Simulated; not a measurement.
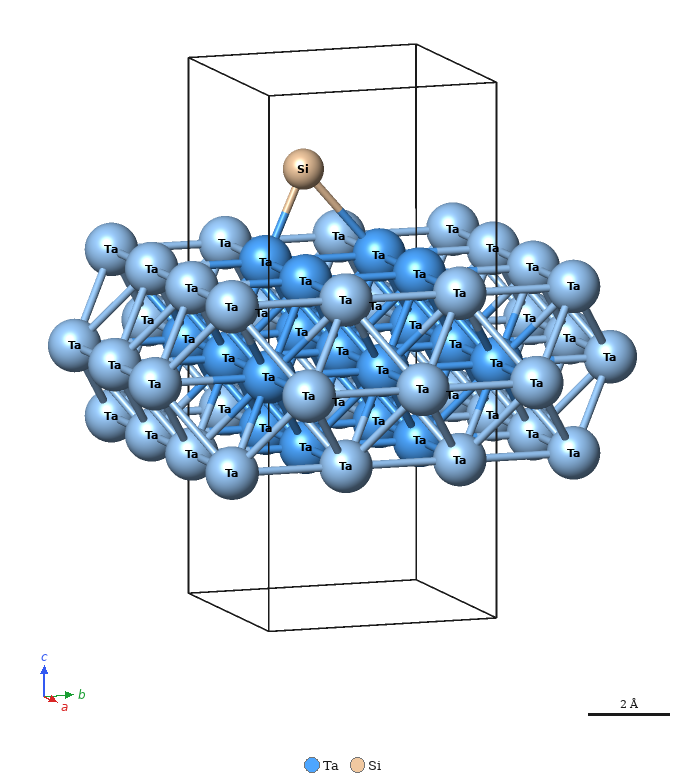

*The input geometry (ball-and-stick view of the cell of the calculation, with the vacuum cut short, seen slightly off an axis; neighbours outside the cell are drawn fainter). An atom can appear more than once, as a periodic image.*

Near neighbours in the periodic cell (some may lie outside the picture): Ta has 8 Ta at 2.97 to 2.99 Å; Ta has 12 Ta at 2.97 to 2.99 Å; Ta has 1 Si at 2.48 to 3.02 Å and 8 Ta at 2.97 to 2.99 Å; Si has 2 Ta at 2.48 to 3.02 Å.

# Geometry relaxation of Ta12Si (part 1 of 2)

Ta12Si (slab, 13 atoms in the cell), computed with DFT PBE, scalar-relativistic, plane waves, PAW, PAW set soft_1, no spin polarisation.

The structure derives from an entry of the Crystallography Open Database. The input holds or restrains some coordinates.

### What the program printed
```
Engine: dft, x86_64-unknown-linux-gnu
Pseudopotentials: kind: paw
Pseudopotential: Ta, paw, valence charge 13, recommended cutoff 420 eV (normal), [file]
Pseudopotential: Si, paw, valence charge 4, recommended cutoff 420 eV (normal), [file]
Functional definition: PBE
  parameter kappa = 0.804
  parameter beta = 0.06672455060314922
  exchange = pbe_x(kappa = kappa, mu = beta*pi^2/3)
  correlation = pbe_c(beta = beta)
Crystal: 13 atoms, lattice volume = 701.803 Å³
Basis set: ecut = 420 eV, 13665 PW (Γ), exchange–correlation on 80×80×270 points (8 copies of the dense FFT grid, shifted against one another)
Bands: 96, of which v1, the nominal top of the filled ones, is band 80 counted from 1 (79 counted from 0)
Symmetry: 2 space group operations
Space group: Pm (ITA 6), of the structure as read, at distance tolerance 8.9e-5 Å
k-points: 9 of 25 (time reversal used)
Non-local potential: Ta, projectors of the file, l = 0: 3, l = 1: 2, l = 2: 2, l = 3: 1
Non-local potential: Si, projectors of the file, l = 0: 2, l = 1: 2, l = 2: 1
PAW form: soft (Blöchl's): semilocal exchange-correlation on the pseudo side does not see the compensation charge
PAW one-centre angular grid: Ta, 590 points (default); XC on 64 Gauss nodes
PAW one-centre angular grid: Si, 110 points (default); XC on 64 Gauss nodes
Initial density: superposition of atomic densities (neutral atoms: chi_scale 0, normalization atom)
Initial wavefunctions: pseudopotential atomic-orbital guess
Functional: x = pbe(κ = 0.804, μ = 0.2195149727645171), c = pbe(β = 0.06672455060314922)
SCF iter   1: F=—  HF=-119828.946048 eV  |F-HF|=—  |Δ(HF+E_count)|=         —  Δρ=3.97e-2  dr2=9.76e1  ethr=3.10e-3  p=-0.000 e·Å  D=-1.15e-6 V/Å  ΔV_dip=0.00 eV  dr2_dipole=4.13e-1  V_vac-E_F(+/−)=6.58/6.58 eV  ⟨swp⟩=10.2  Hψ=4187  notcnv=0
efield: sawtooth ramp at fractional position 0.8471 (placed from the atoms, in the widest stretch of the axis that holds none; the zero of the levels goes with the place), width 0.0400; the density the first Hamiltonian is built on has a dipole p = -0.000 e·Å; the dipole correction subtracts the counter field D = -1.15e-6 V/Å, which shifts the + side's vacuum level by +0.00 eV against the − side's; the planar-averaged density in the ramp window peaks in size at 3.0e-6 e/Å³
preconditioner: auto → LDOS  [metal: Δε(μ)=0.006 eV  Ē_g=3.692 eV  σ=0.100 eV  W_gap=0.03  n_scr=104 (ndim 8)  ℏωp=11.2 eV  f_vac=0.524  D(μ)=23.40/eV (n_scr^D=186)  β→1.0]
SCF iter   2: F=—  HF=-119820.397332 eV  |F-HF|=—  |Δ(HF+E_count)|=    8.55e0  Δρ=2.10e-2  dr2=6.17e0  ethr=3.10e-3  p=-0.260 e·Å  D=-6.69e-2 V/Å  ΔV_dip=1.32 eV  dr2_dipole=1.11e0  V_vac-E_F(+/−)=5.46/4.15 eV  ⟨swp⟩=4.0  Hψ=2011  notcnv=0  defer=43
SCF iter   3: F=—  HF=-119820.185753 eV  |F-HF|=—  |Δ(HF+E_count)|=   2.12e-1  Δρ=6.34e-3  dr2=1.12e0  ethr=3.10e-3  p=-0.097 e·Å  D=-2.50e-2 V/Å  ΔV_dip=0.49 eV  dr2_dipole=1.22e-2  V_vac-E_F(+/−)=5.35/4.86 eV  ⟨swp⟩=3.1  Hψ=1701  notcnv=0  defer=41
SCF iter   4: F=—  HF=-119820.062843 eV  |F-HF|=—  |Δ(HF+E_count)|=   1.23e-1  Δρ=1.67e-3  dr2=4.12e-2  ethr=6.97e-4  p=-0.100 e·Å  D=-2.59e-2 V/Å  ΔV_dip=0.51 eV  dr2_dipole=1.11e-2  V_vac-E_F(+/−)=5.16/4.65 eV  ⟨swp⟩=2.7  Hψ=1656  notcnv=0  defer=41
SCF iter   5: F=—  HF=-119820.062319 eV  |F-HF|=—  |Δ(HF+E_count)|=   5.24e-4  Δρ=5.68e-4  dr2=2.68e-3  ethr=2.58e-5  p=-0.087 e·Å  D=-2.24e-2 V/Å  ΔV_dip=0.44 eV  dr2_dipole=2.96e-5  V_vac-E_F(+/−)=5.06/4.62 eV  ⟨swp⟩=2.4  Hψ=1293  notcnv=0  defer=41
SCF iter   6: F=—  HF=-119820.062851 eV  |F-HF|=—  |Δ(HF+E_count)|=   5.32e-4  Δρ=2.00e-4  dr2=4.15e-4  ethr=1.68e-6  p=-0.082 e·Å  D=-2.12e-2 V/Å  ΔV_dip=0.42 eV  dr2_dipole=1.40e-7  V_vac-E_F(+/−)=5.03/4.61 eV  ⟨swp⟩=3.1  Hψ=1754  notcnv=0  defer=41
SCF iter   7: F=—  HF=-119820.062965 eV  |F-HF|=—  |Δ(HF+E_count)|=   1.14e-4  Δρ=9.15e-5  dr2=1.10e-4  ethr=2.59e-7  p=-0.079 e·Å  D=-2.05e-2 V/Å  ΔV_dip=0.40 eV  dr2_dipole=3.83e-6  V_vac-E_F(+/−)=5.01/4.61 eV  ⟨swp⟩=2.0  Hψ=1150  notcnv=0  defer=41
SCF iter   8: F=-119820.062979 eV  HF=-119820.062980 eV  |F-HF|=5.10e-7  |Δ(HF+E_count)|=   1.54e-5  Δρ=2.13e-5  dr2=4.89e-6  ethr=9.77e-9  p=-0.078 e·Å  D=-2.01e-2 V/Å  ΔV_dip=0.39 eV  dr2_dipole=8.23e-9  V_vac-E_F(+/−)=5.01/4.61 eV  ⟨swp⟩=19.6  Hψ=5178  notcnv=0
SCF 1 converged in 8 iterations: F = -119820.062979 eV  dr2 = 4.89e-6
  greatest PAW one-centre occupation: 0.999 electrons in one spin orbital (limit 2), on the Ta atom at site 6 (counted from 0), in its partial waves of l = 0
relax step   1: F+E_penalty+E_count = -119820.06297943 eV  Δ(F+E_penalty+E_count) = +0.000e0 eV  max|allowed force component| = 4.537e-1 eV/Å  Δτ_max = 0.0000 Å  (8 SCF iters, dr2 threshold 1.56e-5 eV, accepted)
Initial density: handed on by an earlier stage of this run
Initial wavefunctions: those handed on with the density
iter 1 solved again at ethr=6.81e-5 eV; its pass at ethr=3.10e-3 eV (dr2=1.09e-1 eV) is discarded
SCF iter   1: F=—  HF=-119820.085886 eV  |F-HF|=—  |Δ(HF+E_count)|=         —  Δρ=1.77e-3  dr2=1.18e-1  ethr=6.81e-5  p=-0.078 e·Å  D=-2.01e-2 V/Å  ΔV_dip=0.39 eV  dr2_dipole=2.16e-2  V_vac-E_F(+/−)=5.02/4.62 eV  ⟨swp⟩=2.0  Hψ=2187  notcnv=0  defer=36
efield: sawtooth ramp at fractional position 0.8471 (handed on by an earlier solve), width 0.0400; the density the first Hamiltonian is built on has a dipole p = -0.078 e·Å; the dipole correction subtracts the counter field D = -2.01e-2 V/Å, which shifts the + side's vacuum level by +0.39 eV against the − side's; the planar-averaged density in the ramp window peaks in size at 9.8e-6 e/Å³
preconditioner: auto → LDOS  [metal: Δε(μ)=0.018 eV  Ē_g=3.223 eV  σ=0.100 eV  W_gap=0.10  n_scr=104 (ndim 8)  ℏωp=11.2 eV  f_vac=0.529  D(μ)=18.90/eV (n_scr^D=128)  β→1.0]
SCF iter   2: F=—  HF=-119820.077171 eV  |F-HF|=—  |Δ(HF+E_count)|=   8.72e-3  Δρ=8.95e-4  dr2=8.15e-3  ethr=6.81e-5  p=-0.075 e·Å  D=-1.94e-2 V/Å  ΔV_dip=0.38 eV  dr2_dipole=1.74e-4  V_vac-E_F(+/−)=4.99/4.61 eV  ⟨swp⟩=2.0  Hψ=1114  notcnv=0  defer=36
SCF iter   3: F=—  HF=-119820.076430 eV  |F-HF|=—  |Δ(HF+E_count)|=   7.40e-4  Δρ=3.33e-4  dr2=3.24e-3  ethr=5.09e-6  p=-0.075 e·Å  D=-1.92e-2 V/Å  ΔV_dip=0.38 eV  dr2_dipole=4.26e-4  V_vac-E_F(+/−)=4.99/4.61 eV  ⟨swp⟩=3.0  Hψ=1712  notcnv=0  defer=36
SCF iter   4: F=—  HF=-119820.076097 eV  |F-HF|=—  |Δ(HF+E_count)|=   3.33e-4  Δρ=1.36e-4  dr2=5.76e-4  ethr=2.03e-6  p=-0.073 e·Å  D=-1.89e-2 V/Å  ΔV_dip=0.37 eV  dr2_dipole=5.51e-5  V_vac-E_F(+/−)=4.98/4.61 eV  ⟨swp⟩=2.0  Hψ=1147  notcnv=0  defer=36
SCF iter   5: F=—  HF=-119820.076063 eV  |F-HF|=—  |Δ(HF+E_count)|=   3.38e-5  Δρ=3.11e-5  dr2=1.84e-5  ethr=3.60e-7  p=-0.072 e·Å  D=-1.87e-2 V/Å  ΔV_dip=0.37 eV  dr2_dipole=1.72e-6  V_vac-E_F(+/−)=4.98/4.61 eV  ⟨swp⟩=2.0  Hψ=1091  notcnv=0  defer=36
SCF iter   6: F=-119820.076066 eV  HF=-119820.076066 eV  |F-HF|=4.19e-8  |Δ(HF+E_count)|=   2.55e-6  Δρ=8.93e-6  dr2=1.26e-6  ethr=8.04e-9  p=-0.072 e·Å  D=-1.85e-2 V/Å  ΔV_dip=0.36 eV  dr2_dipole=3.41e-9  V_vac-E_F(+/−)=4.97/4.61 eV  ⟨swp⟩=15.1  Hψ=3908  notcnv=0
SCF 2 converged in 6 iterations: F = -119820.076066 eV  dr2 = 1.26e-6
relax step   2: F+E_penalty+E_count = -119820.07606591 eV  Δ(F+E_penalty+E_count) = -1.309e-2 eV  max|allowed force component| = 1.226e-1 eV/Å  Δτ_max = 0.0742 Å  (6 SCF iters, dr2 threshold 1.29e-5 eV, accepted)
SCF iter   1: F=—  HF=-119820.077282 eV  |F-HF|=—  |Δ(HF+E_count)|=         —  Δρ=3.36e-4  dr2=4.03e-3  ethr=2.59e-5  p=-0.072 e·Å  D=-1.85e-2 V/Å  ΔV_dip=0.36 eV  dr2_dipole=6.47e-4  V_vac-E_F(+/−)=4.97/4.61 eV  ⟨swp⟩=2.0  Hψ=1191  notcnv=0  defer=1
efield: sawtooth ramp at fractional position 0.8471 (handed on by an earlier solve), width 0.0400; the density the first Hamiltonian is built on has a dipole p = -0.072 e·Å; the dipole correction subtracts the counter field D = -1.85e-2 V/Å, which shifts the + side's vacuum level by +0.36 eV against the − side's; the planar-averaged density in the ramp window peaks in size at 9.7e-6 e/Å³
preconditioner: auto → LDOS  [metal: Δε(μ)=0.012 eV  Ē_g=3.223 eV  σ=0.100 eV  W_gap=0.07  n_scr=104 (ndim 8)  ℏωp=11.2 eV  f_vac=0.529  D(μ)=18.92/eV (n_scr^D=128)  β→1.0]
SCF iter   2: F=—  HF=-119820.076980 eV  |F-HF|=—  |Δ(HF+E_count)|=   3.01e-4  Δρ=1.70e-4  dr2=3.09e-4  ethr=2.52e-6  p=-0.072 e·Å  D=-1.86e-2 V/Å  ΔV_dip=0.37 eV  dr2_dipole=1.06e-5  V_vac-E_F(+/−)=4.98/4.61 eV  ⟨swp⟩=2.2  Hψ=1287  notcnv=0  defer=1
SCF iter   3: F=—  HF=-119820.076962 eV  |F-HF|=—  |Δ(HF+E_count)|=   1.89e-5  Δρ=6.12e-5  dr2=9.41e-5  ethr=1.93e-7  p=-0.072 e·Å  D=-1.87e-2 V/Å  ΔV_dip=0.37 eV  dr2_dipole=7.79e-6  V_vac-E_F(+/−)=4.98/4.61 eV  ⟨swp⟩=3.0  Hψ=1589  notcnv=0  defer=1
SCF iter   4: F=—  HF=-119820.076952 eV  |F-HF|=—  |Δ(HF+E_count)|=   9.95e-6  Δρ=2.23e-5  dr2=1.25e-5  ethr=5.88e-8  p=-0.073 e·Å  D=-1.87e-2 V/Å  ΔV_dip=0.37 eV  dr2_dipole=3.35e-7  V_vac-E_F(+/−)=4.98/4.61 eV  ⟨swp⟩=2.0  Hψ=1157  notcnv=0  defer=1
SCF iter   5: F=-119820.076952 eV  HF=-119820.076952 eV  |F-HF|=1.03e-7  |Δ(HF+E_count)|=   1.62e-8  Δρ=6.02e-6  dr2=4.87e-7  ethr=5.87e-10  p=-0.073 e·Å  D=-1.88e-2 V/Å  ΔV_dip=0.37 eV  dr2_dipole=3.14e-10  V_vac-E_F(+/−)=4.98/4.61 eV  ⟨swp⟩=10.8  Hψ=3909  notcnv=0
SCF 3 converged in 5 iterations: F = -119820.076952 eV  dr2 = 4.87e-7
relax step   3: F+E_penalty+E_count = -119820.07695169 eV  Δ(F+E_penalty+E_count) = -8.858e-4 eV  max|allowed force component| = 5.195e-3 eV/Å  Δτ_max = 0.0139 Å  (5 SCF iters, dr2 threshold 9.39e-7 eV, accepted)
iter 1 solved again at ethr=3.12e-10 eV; its pass at ethr=3.10e-3 eV (dr2=4.99e-7 eV) is discarded
SCF iter   1: F=—  HF=-119820.076723 eV  |F-HF|=—  |Δ(HF+E_count)|=         —  Δρ=6.05e-6  dr2=5.01e-7  ethr=3.12e-10  p=-0.073 e·Å  D=-1.88e-2 V/Å  ΔV_dip=0.37 eV  dr2_dipole=3.03e-10  V_vac-E_F(+/−)=4.98/4.61 eV  ⟨swp⟩=1.6  Hψ=2076  notcnv=0
efield: sawtooth ramp at fractional position 0.8471 (handed on by an earlier solve), width 0.0400; the density the first Hamiltonian is built on has a dipole p = -0.073 e·Å; the dipole correction subtracts the counter field D = -1.88e-2 V/Å, which shifts the + side's vacuum level by +0.37 eV against the − side's; the planar-averaged density in the ramp window peaks in size at 9.7e-6 e/Å³
preconditioner: auto → LDOS  [metal: Δε(μ)=0.004 eV  Ē_g=3.222 eV  σ=0.100 eV  W_gap=0.02  n_scr=104 (ndim 8)  ℏωp=11.2 eV  f_vac=0.529  D(μ)=18.93/eV (n_scr^D=128)  β→1.0]
SCF iter   2: F=—  HF=-119820.076952 eV  |F-HF|=—  |Δ(HF+E_count)|=   2.29e-4  Δρ=3.27e-6  dr2=1.36e-7  ethr=3.12e-10  p=-0.073 e·Å  D=-1.88e-2 V/Å  ΔV_dip=0.37 eV  dr2_dipole=7.27e-9  V_vac-E_F(+/−)=4.98/4.61 eV  ⟨swp⟩=2.0  Hψ=1217  notcnv=0
SCF iter   3: F=-119820.076952 eV  HF=-119820.076952 eV  |F-HF|=3.17e-8  |Δ(HF+E_count)|=   8.45e-8  Δρ=1.60e-6  dr2=5.17e-8  ethr=6.25e-11  p=-0.073 e·Å  D=-1.88e-2 V/Å  ΔV_dip=0.37 eV  dr2_dipole=8.73e-10  V_vac-E_F(+/−)=4.98/4.61 eV  ⟨swp⟩=5.1  Hψ=2932  notcnv=0
SCF 4 converged in 3 iterations: F = -119820.076952 eV  dr2 = 5.17e-8
relax step   4: F+E_penalty+E_count = -119820.07695194 eV  Δ(F+E_penalty+E_count) = -2.471e-7 eV  max|allowed force component| = 4.812e-3 eV/Å  Δτ_max = 0.0000 Å  (3 SCF iters, accepted)
```

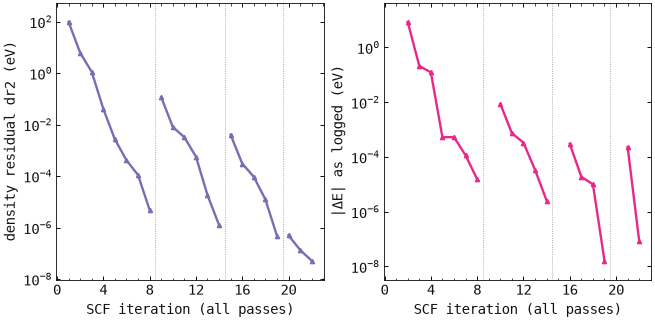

*Convergence of the self-consistent field: density residual dr2 and size of the energy change against the SCF iteration. The dotted lines part the SCF passes of the relaxation: geometry steps, rejected trials and re-solves on a re-selected basis.*

The passes take 8, 6, 5 and 3 iterations.

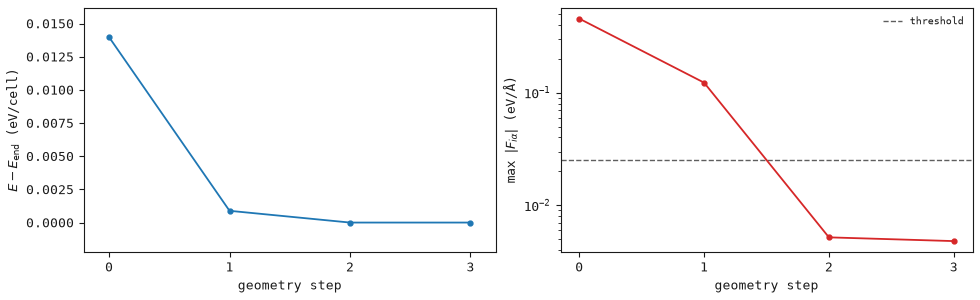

*Progress of the restrained relaxation, step by step (the first geometry is step 0 here and step 1 in the log).*

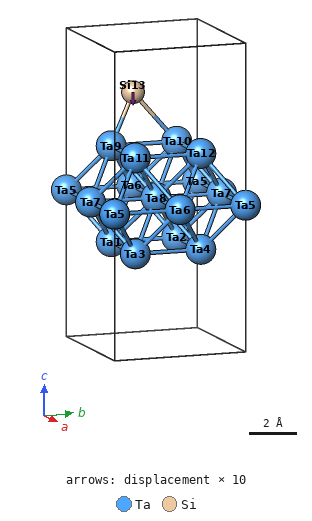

*The starting structure with the displacements as pink arrows, magnified 10 times (ball-and-stick view of the cell of the calculation, with the vacuum cut short, seen slightly off an axis).*

The energy falls by 14.0 meV per cell of the calculation in 3 geometry steps. Largest force component left free by the constraints: 0.45 eV/Å at the start, 0.0048 eV/Å at the end. The largest move is that of Si13, 0.060 Å. Ta stays in place. The lattice vectors keep their values. Among the contacts that change: Ta9–Si13 2.478 → 2.422 Å, Ta10–Si13 3.018 → 2.973 Å. (Atoms are counted from 1 in the order of the input.)

```
SCF converged after 3 iterations
Free energy (F): -119820.076952 eV
Harris-Foulkes:  -119820.076952 eV  (|F-HF|=3.17e-8)
Internal energy: -119819.982315 eV  (E = F + TS)
E sigma→0 (E₀):  -119820.029633 eV
Entropy (-TS):   -0.094637 eV (-7.280 meV/atom)
Fermi energy:    3.094174 eV
Dipole field:    D = -0.018780 V/Å  (p = -0.072835 e·Å, saw-weighted, corrected)
Work function:   Φ+ = 4.9790 eV   Φ− = 4.6095 eV
Levels:          The Fermi level and band energies are counted from a zero that moves with the ramp; work functions are not
--- Per-component energies (eV) ---
  E_band       = -3766.286884
  E_kinetic    = 4712.149616
  E_local      = -104032.819022  (includes V_loc(G=0)·N_el)
  E_nonlocal   = -110.364991
  E_hartree    = 49858.569385
  E_xc         = -3884.487900
  E_vxc        = -2815.106480  (∫ρ·V_xc dr)
  E_paw        = -100163.489528  (= ΣΔE_a)
  E_vpaw       = -1234.217581  (= ΣTr[D̂ρ^β])
  E_aug_tail   = 0.001151  (compensation charges beyond the density's cutoff)
  E_efield     = 0.000684  (sawtooth field / dipole correction)
  E_vefield    = -3.084227  (∫n·V_field dr)
  E_ewald      = 33800.458289
  E_smearing   = -0.094637  (= −TS)
  E_closure    = -0.000000  (closes the sum)
  Σ components = -119820.076952   (vs F -119820.076952, Δ=0.00e0)
--- Forces (eV/Å), atoms counted from 1 ---
  atom   1  Ta     0.00000000     0.01637079     0.28484709
  atom   2  Ta     0.00000000     0.01434353     0.12232247
  atom   3  Ta     0.00000000     0.06772225     0.08194763
  atom   4  Ta     0.00000000    -0.11856439    -0.05334591
  atom   5  Ta    -0.02560336    -0.01404891    -0.36822406
  atom   6  Ta    -0.22000046     0.12570816    -0.36450772
  atom   7  Ta     0.02560336    -0.01404891    -0.36822406
  atom   8  Ta     0.22000046     0.12570816    -0.36450772
  atom   9  Ta     0.00000000     0.01490558    -0.30191751
  atom  10  Ta     0.00000000    -1.05848516     0.99855635
  atom  11  Ta     0.00000000    -0.01500228     0.25546160
  atom  12  Ta     0.00000000    -0.08308577     0.07270759
  atom  13  Si     0.00000000     0.93848705     0.00481231
  max |Σ_I F_I| component: 7.19e-5 eV/Å
--- Band table (eV; the first three rows and the last of 9) ---
```

Run time: a run of the PBE relaxation behind this (13 atoms in its input) took 53 s (wall time) on 4 threads of Intel Xeon Platinum 8175M (Skylake/Cascade Lake), with a peak memory of 1.8 GiB. The command was `dft run input.yaml --threads 4 --pin off --max-ram 12288MiB --backend cpu --events-out ev --progress --plain --runs-dir out`. The host was shared, so the time is rough. The program was a development build.
